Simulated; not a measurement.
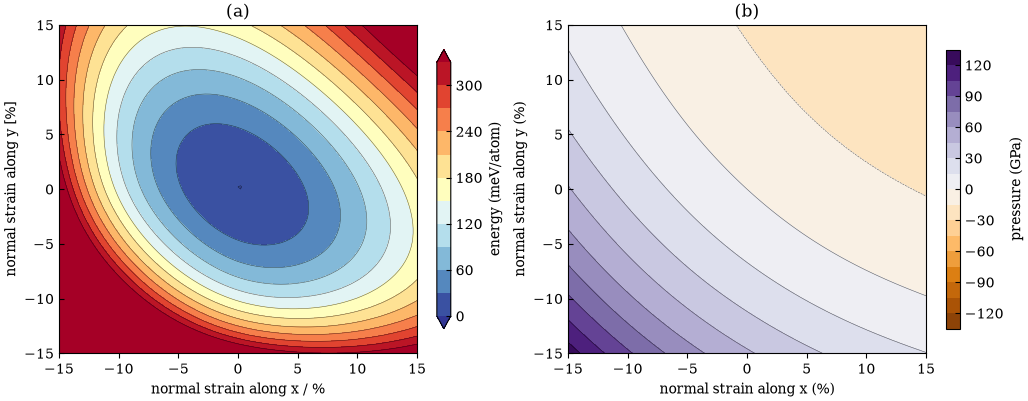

ZnInGaO₄ (R3m, No. 160; 7 atoms in the cell). 
- The energy is mapped over two homogeneous strains.
- Coordinates scanned: (1) normal strain along x; (2) normal strain along y.
- Nothing is relaxed (fractional coordinates fixed).
- The grid has 5 × 5 points.
- Energies: meV/atom, counted from the lowest grid point.
- The band gap closes in part of the range.
- All numbers below come from an electronic-structure code, DFT PBEsol, scalar-relativistic, plane waves, PAW. Settings: cutoff 520 eV, k-mesh 9×9×9, gaussian smearing 0.05 eV, no spin polarisation.

Panel (a) is the energy; panel (b) is the computed pressure, in GPa.

The picture shows filled contours, one colour for all values above the top of the scale. Between grid points the surface is interpolated.

Question: How does the pressure vary over the map, and what is it at the lowest grid point?

Answer: It runs from −24 GPa at normal strain along x = 15.0 %, normal strain along y = 15.0 % to 128 GPa at normal strain along x = −15.0 %, normal strain along y = −15.0 %. At the lowest grid point, normal strain along x = 0.0 %, normal strain along y = 0.0 %, it is 0 GPa.

PAW datasets: the set soft_1.

The run behind this (7 atoms in its input) took 37 min of wall time on 2 threads of Arm Neoverse N1. Command: `dft run input.yaml --threads 2 --pin off --max-ram 4096MiB --backend cpu --events-out ev --progress --plain --runs-dir out`. The host was shared, so the time is rough. The program was a development build.
